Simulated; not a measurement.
**Geometry relaxation of In27CuSb27 (part 4 of 4)**

The same run, continued: In27CuSb27 (defect cell, 55 atoms in the cell); DFT PBE, scalar-relativistic, plane waves, PAW, spin-polarised; cutoff 420 eV, 1×1×1 k-mesh, Gaussian smearing of 0.05 eV, collinear spins. The structure derives from an entry of the Crystallography Open Database.

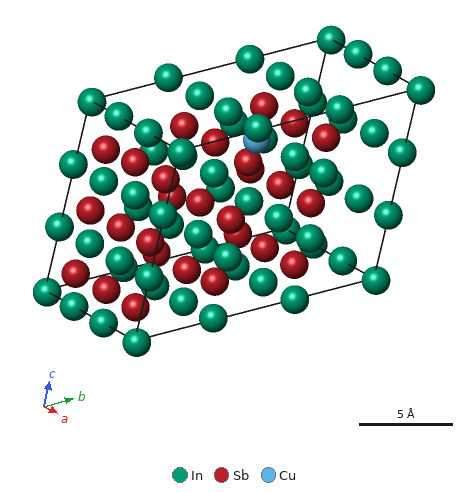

Fig. 1: The geometry at step 15 of the log (spheres-only view of the cell of the calculation, seen slightly off an axis).

Trajectory as extended XYZ, continued
```
55
Lattice="0.0000 9.7173 9.7173 9.7173 0.0000 9.7173 9.7173 9.7173 0.0000" Properties=species:S:1:pos:R:3:forces:R:3 step=15 energy=-332839.75334
In   -0.0249   -0.1098    0.1218    0.0092  -0.0001   0.0019
In    3.2240    3.2274   -0.0237    0.0010  -0.0022   0.0010
In    6.3930    6.4881   -0.0418    0.0026  -0.0039   0.0186
In    3.2838    0.0736    3.1566    0.0299  -0.0173   0.0161
In    6.4068    3.1745    3.1637   -0.0070   0.0079   0.0005
In    9.3109    6.3274    3.4092   -0.0285  -0.0380   0.0453
In    6.4813   -0.0474    6.5036   -0.0002  -0.0140   0.0164
In    9.6315    3.1494    6.5830   -0.0228  -0.0091  -0.0052
In   12.9271    6.4048    6.4493    0.0114  -0.0144  -0.0075
In   -0.0001    3.3160    3.2086    0.0046  -0.0044   0.0013
In    3.2399    6.4905    3.2431    0.0045   0.0031   0.0005
In    6.3990    9.7720    3.2453   -0.0051  -0.0163   0.0040
In    3.2666    3.2467    6.4827    0.0111  -0.0107   0.0052
In    6.4074    6.5726    6.5628   -0.0161  -0.0077  -0.0051
In    9.8471    9.7654    6.3024   -0.0027   0.0044  -0.0030
In    6.4847    3.2262    9.7791   -0.0107  -0.0170   0.0023
In    9.7480    6.5188    9.6870   -0.0008  -0.0082   0.0022
In   12.9286    9.7533    9.6973    0.0062  -0.0322   0.0205
In   -0.0026    6.5267    6.4126    0.0046  -0.0008  -0.0016
In    3.2280    9.7547    6.5081    0.0022  -0.0123   0.0034
In    6.5733   12.9891    6.4636    0.0089  -0.0053  -0.0022
In    3.2718    6.5595    9.6552    0.0342  -0.0212   0.0104
In    6.6996    9.9031    9.5572   -0.0108  -0.0116   0.0015
In    9.8497   13.1574    9.6823    0.0023  -0.0060   0.0060
In    6.4636    6.5288   12.9190   -0.0087  -0.0063  -0.0129
In    9.7483    9.7673   12.9316   -0.0014  -0.0074   0.0075
In   12.9340   12.9937   13.0476    0.0153   0.0035   0.0064
Sb    1.5938    1.6346    1.6097   -0.0181   0.0016  -0.0252
Sb    4.8205    4.8502    1.5969    0.0089  -0.0031  -0.0018
Sb    7.9596    8.0475    1.6818   -0.0010   0.0147  -0.0191
Sb    4.8735    1.5680    4.8744    0.0050   0.0153  -0.0033
Sb    7.8089    4.6603    5.0762    0.0335   0.0059  -0.0074
Sb   11.2927    7.8544    4.6965   -0.0036   0.0157   0.0079
Sb    8.0721    1.5005    8.2278    0.0040   0.0382  -0.0374
Sb   11.3051    4.8155    8.0892   -0.0047   0.0079  -0.0018
Sb   14.4933    8.0864    8.0572   -0.0043   0.0157  -0.0133
Sb    1.6535    4.8674    4.8653   -0.0165   0.0066  -0.0092
Sb    4.8233    8.1353    4.8825    0.0073   0.0012   0.0003
Sb    8.1326   11.3585    4.7875   -0.0021   0.0085   0.0146
Sb    4.8735    4.8522    8.1605    0.0134   0.0006  -0.0097
Sb    8.2502    8.1539    7.9748    0.0163   0.0031  -0.0076
Sb   11.3335   11.3746    8.0788   -0.0141   0.0086  -0.0123
Sb    8.1098    4.9273   11.3030   -0.0048   0.0090   0.0104
Sb   11.3578    8.1151   11.3362    0.0095   0.0103  -0.0104
Sb   14.4983   11.3867   11.3612    0.0011   0.0244  -0.0042
Sb    1.5937    8.1186    8.0952   -0.0217   0.0299  -0.0029
Sb    4.9006   11.4015    8.0496   -0.0006   0.0053   0.0072
Sb    8.1330   14.6665    8.0903   -0.0132  -0.0064  -0.0085
Sb    5.0434    8.2317   11.1961   -0.0229   0.0089   0.0108
Sb    8.2558   11.4862   11.2982    0.0096   0.0108   0.0077
Sb   11.2924   14.7477   11.6075    0.0137   0.0024  -0.0211
Sb    8.1065    8.1464   14.5160    0.0008   0.0079  -0.0005
Sb   11.3104   11.3570   14.6364   -0.0238   0.0099   0.0022
Sb   14.6523   14.5851   14.5820   -0.0080   0.0077  -0.0030
Cu   12.4892   16.9736   12.1919    0.0028  -0.0132   0.0042
```

Summary

```tsv
quantity	value
outcome	converged
electrons treated	775
free energy	−332839.7533 eV
Fermi energy	7.654 eV
net moment of the cell	0.00 μB
integrated absolute moment	0.00 μB
final volume	1835.13 Å³
largest force (length of the vector) at the end	0.066 eV/Å
wall time	5 min (CPU time 39 min)
peak memory	4.5 GiB
```

Remarks

Warnings of the run: starting moments were lost or changed. The k-point mesh may be coarse for a cell of this size, so the results may not be converged.

Hardware used: 8 threads of Arm Neoverse V2. The host was shared, and the program was a development build.
